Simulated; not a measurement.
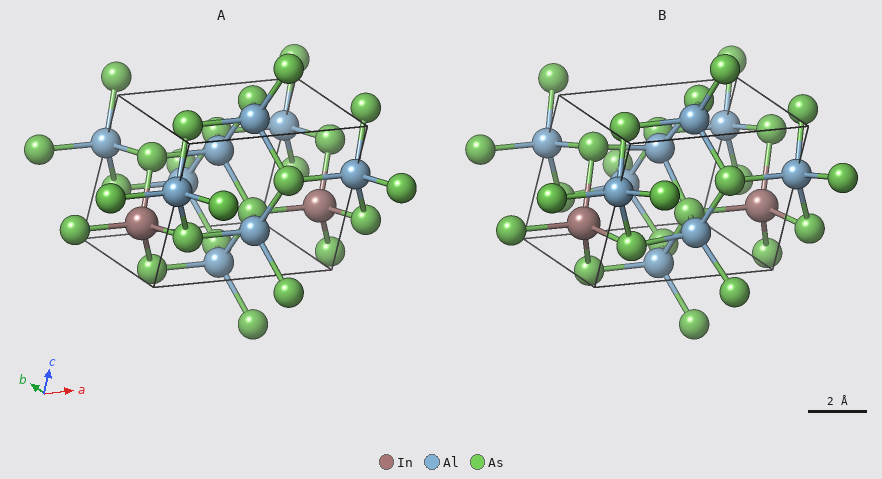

Two geometries of a defect cell of composition Al₄InAs₆, drawn at one scale. One is the start of a relaxation, the other its converged end. The picture is a ball-and-stick view of the cell of the calculation, seen slightly off an axis.

The calculation used an electronic-structure code, DFT PBE, scalar-relativistic, plane waves, PAW. (plane-wave cutoff 420 eV; k-point mesh 2 × 3 × 3; occupations gaussian; smearing width 0.02 eV; mesh shifted by (0.5, 0, 0); collinear spin; atoms relaxed in a fixed cell; force threshold 0.02 eV/Å; at most 60 steps)

**Which of the two is the end point?**

Structure B is the relaxed one. Case: In on a Al site beside a Al vacancy, charge +0, atoms relaxed. The largest moves, 0.38 Å, are those of As atoms. By element the largest moves are As 0.38 Å, Al 0.09 Å, In 0.04 Å. The cell doesn't change. Some distances before and after: As–In 2.478 → 2.762 Å, As–In 2.488 → 2.700 Å, Al–As 2.478 → 2.551 Å, Al–As 2.478 → 2.495 Å. Among the angles between lasting bonds that change: In–As–Al 109.3° → 99.0°, In–As–Al 109.6° → 100.8°, Al–As–Al 109.3° → 104.0°. Over 4 geometry steps the energy falls by 0.827 eV per cell of the calculation. The largest force component goes from 1.6 to 0.0067 eV/Å. Cost: 51 s on 4 threads of Arm Neoverse V1, with other jobs on the host, peak memory 0.8 GiB.

Limits of the set-up: the k-point mesh is coarse for a cell with partly filled bands; the periodic images lie only 6.6 Å apart, so the values are limited by the cell's size.
